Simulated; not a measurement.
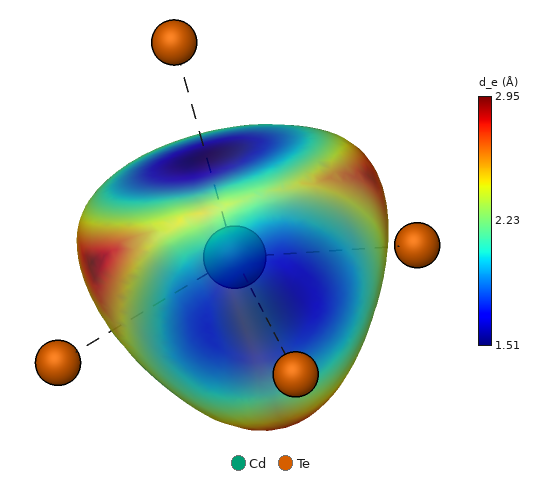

Hirshfeld surface computed for one Cd atom in MgCdTe$_{2}$ (R3m, No. 160), coloured by d_e. Dashed lines lead to the closest neighbours outside.

The surface is where the fragment's share of the procrystal density (the sum of the densities of spherically averaged neutral Hartree-Fock atoms) equals one half. d_i and d_e are the distances from the surface to the nearest nucleus inside and outside. From Rb on the atoms have core potentials, so only their outer electrons count.

Source of the atomic positions: the input geometry of an electronic-structure calculation (not necessarily at equilibrium).

```
CELL_PARAMETERS angstrom
4.61119 0.00000 0.00000
-2.30559 3.99341 0.00000
0.00000 0.00000 22.51982
ATOMIC_POSITIONS crystal
Mg 0.33333 0.66667 0.16585
Cd 0.00000 0.00000 0.00051
Te 0.00000 0.00000 0.12661
Te 0.33333 0.66667 0.29037
Mg 0.00000 0.00000 0.49918
Cd 0.66667 0.33333 0.33384
Te 0.66667 0.33333 0.45994
Te 0.00000 0.00000 0.62370
Mg 0.66667 0.33333 0.83251
Cd 0.33333 0.66667 0.66717
Te 0.33333 0.66667 0.79328
Te 0.66667 0.33333 0.95704
```

> What is the shortest distance from the fragment to an atom outside it?

Cd–Te, 2.84 Å.

> How is the surface shared among contacts (nearest atom inside ··· nearest atom outside)?

Cd···Te 100 %. The surface faces 4 neighbours with more than 2 % of its area each: 4 Te.

> Give the size and shape of the surface.

It encloses about 22.1 Å³, has an area of about 42 Å² and a globularity of 0.90 (1 for a sphere).

Time and hardware: the PBE single point behind this (4 atoms in its input) was stopped at its time limit after 64 s of wall time on one thread (processor not recorded). The command was `dft run input.yaml --threads 1 --pin off --max-ram 1228MiB --backend cpu --events-out ev --progress --plain --runs-dir out`. The program was a development build.
